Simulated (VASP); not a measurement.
The compound is Fe2Si (space group P-3m1, No. 164), taken as a cell listed in the Materials Project, as set up for an electronic-structure calculation.

```xyz
6
Lattice="3.8999 0.0000 0.0000 -1.9500 3.3774 0.0000 0.0000 0.0000 4.8174" Properties=species:S:1:pos:R:3 pbc="T T T"
Fe    0.0000    0.0000    0.0000
Fe    0.0000    0.0000    2.4087
Fe    1.9500    1.1258    1.5461
Fe    0.0000    2.2516    3.2714
Si    0.0000    2.2516    0.8728
Si    1.9500    1.1258    3.9446
```

Describe the stacking along c, naming the columns A, B, C as they first turn up.

Fe(A) – Si(B) – Fe(C) – Fe(A) – Fe(B) – Si(C) (six layers in 4.82 Å).

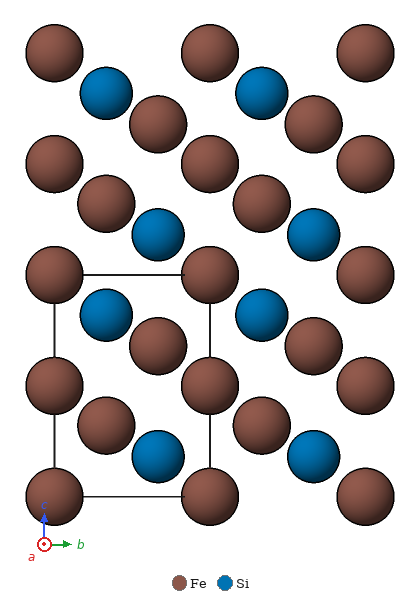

The picture looks along a close-packed row of the hexagonal mesh; c points upwards. Every atom sits on one of the three columns of the mesh; call them A, B, C in the order in which they first turn up. The sequence starts with the first layer at or above the cell's origin.

Time and hardware: the PBE single point behind this (6 atoms in its input) took 3.6 min of wall time on one MPI rank of Intel Xeon Platinum 8488C (Sapphire Rapids). The command was `mpirun -np 1 vasp_std > vasp.out`. The host was shared, so the time is rough.
